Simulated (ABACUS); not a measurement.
This input was run:

INPUT:
```
INPUT_PARAMETERS
suffix              ZrSe2
calculation         nscf
basis_type          pw
pseudo_dir          ./
symmetry            -1
dft_functional      pbe
ecutwfc             40.0
pseudo_rcut         10
nspin               1
nbands              22
ks_solver           dav
smearing_method     fd
smearing_sigma      0.00367493
scf_thr             1e-08
scf_nmax            100
mixing_type         broyden
mixing_beta         0.7
ecutrho             320.0
init_chg            file
pw_diag_thr         1e-07
out_band            1
kpar                4
```

STRU:
```
ATOMIC_SPECIES
Zr 91.2240 zr_pbe_v1.uspp.F.UPF
Se 78.9710 se_pbe_v1.uspp.F.UPF

LATTICE_CONSTANT
1.8897261246

LATTICE_VECTORS
3.7980000000 0.0000000000 0.0000000000
-1.8990000000 3.2891644836 0.0000000000
0.0000000000 0.0000000000 6.1920000000

ATOMIC_POSITIONS
Cartesian

Zr
0.0
1
0.0000000000 0.0000000000 0.0000000000 1 1 1

Se
0.0
2
1.8990000002 1.0963881611 4.6440000000 1 1 1
-0.0000000002 2.1927763225 1.5480000000 1 1 1
```

KPT:
```
K_POINTS
12
Line
0.00000000 0.00000000 0.00000000 10 // G
0.50000000 0.00000000 0.00000000 10 // M
0.33333333 0.33333333 0.00000000 10 // K
0.00000000 0.00000000 0.00000000 10 // G
0.00000000 0.00000000 0.50000000 10 // A
0.50000000 0.00000000 0.50000000 10 // L
0.33333333 0.33333333 0.50000000 10 // H
0.00000000 0.00000000 0.50000000 1 // A
0.50000000 0.00000000 0.50000000 10 // L
0.50000000 0.00000000 0.00000000 1 // M
0.33333333 0.33333333 0.00000000 10 // K
0.33333333 0.33333333 0.50000000 1 // H
```

System: CdI2-type ZrSe2, space group P-3m1, 3 atoms in the cell.

Computed with ABACUS 3.10.1: PBE, GBRV ultrasoft 1.5 PBE, no spin polarisation, no spin-orbit coupling, 544 eV cutoff, Fermi-Dirac smearing of 0.05 eV.

Predict the main features of the band structure. The path is Γ–M–K–Γ–A–L–H–A|L–M|K–H.

The material is gapped. The gap along this path is 0.36 eV and indirect, from the valence-band top between K and Γ to the conduction-band bottom at L; the smallest direct gap is 1.04 eV, at Γ. At Γ the top valence band lies only 0.01 eV lower. The top valence band spans 2.1 eV and the lowest conduction band 1.4 eV. The direct gaps are 1.93 eV at M, 1.23 eV at A and 1.35 eV at L.

The density is read from an earlier self-consistent run, whose mesh may be coarse. Spin-orbit coupling is left out, which matters for Se. LDA, GGA and most meta-GGA functionals understate gaps.

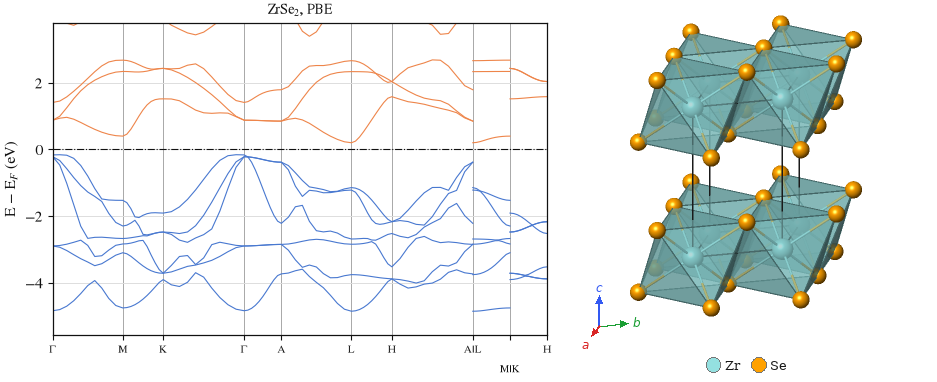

Band structure, beside the structure. Energies are counted from the Fermi level.

The ABACUS run behind this (3 atoms in its input, one SCF iteration) took 9.2 s (wall time) on 4 MPI ranks of Intel Xeon 6975P-C (Granite Rapids). Launch command: `OMP_NUM_THREADS=1 mpirun -np 4 abacus > log`. The host was shared, so the time is rough.
